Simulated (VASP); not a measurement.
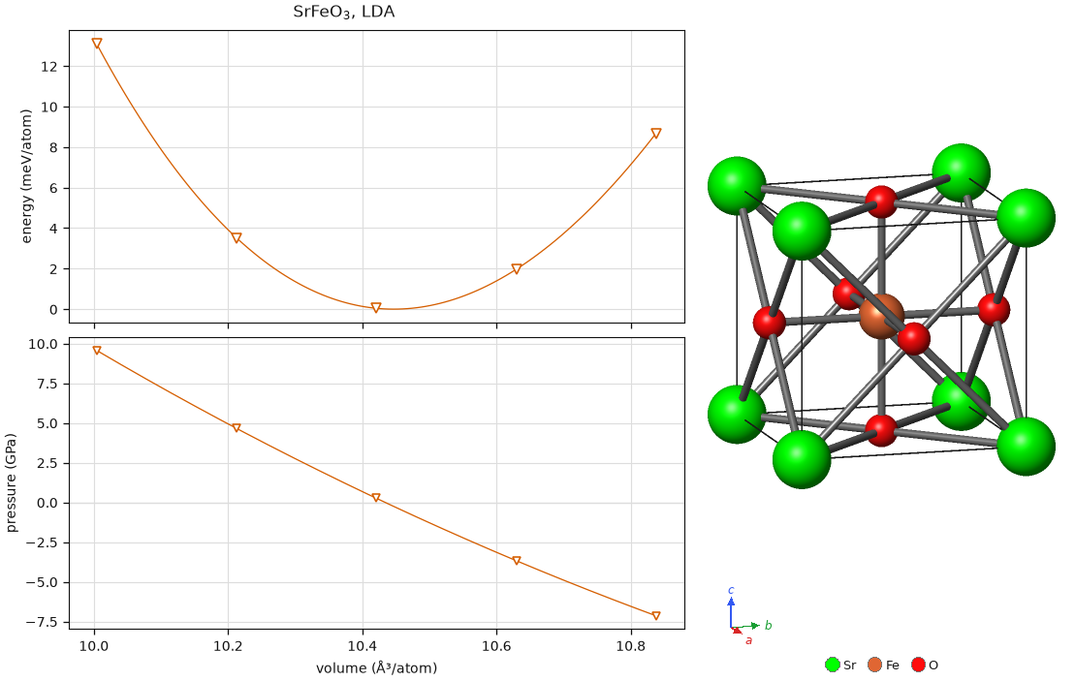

Caption: Energy and pressure against volume for SrFeO₃, space group Pm-3m (No. 221). The conventional cell is drawn beside the plot.

A third-order Birch–Murnaghan fit gives V0 = 10.45 Å³/atom, B0 = 205 GPa and B′ = 5.0. The energy is 13.10 meV/atom at volume 10.00 Å³/atom and 8.68 meV/atom at 10.84 Å³/atom; the lowest computed point is at volume 10.42 Å³/atom (0.04 meV/atom). The pressure falls from 9.56 GPa at volume 10.00 Å³/atom to −7.15 GPa at 10.84 Å³/atom, and changes sign near 10.43 Å³/atom.

How it was computed, with VASP 6.6.1: plane-wave DFT, collinear spins; energies at scaled volumes of the given cell, shape and fractions fixed, counted from the fit's minimum, third-order Birch-Murnaghan fit. Level: LDA, collinear spin.

```tsv
setting	value
k mesh	6×6×6
occupations	Fermi–Dirac
smearing width	0.05 eV
potentials	VASP PAW LDA potentials, recommended
wave cutoff	520 eV
```

Cell as given: a = 3.735 Å, b = 3.735 Å, c = 3.735 Å, α = 90.00°, β = 90.00°, γ = 90.00°; 5 atoms.

Run times: 6 timed runs behind this (LDA equation of state; inputs of 5 atoms) needed 14 to 75 s of wall time each (median 15 s), on 2 MPI ranks of Intel Xeon Platinum 8488C (Sapphire Rapids). Launch command: `mpirun -np 2 vasp_std > vasp.out`. The hosts were shared, so the times are rough.
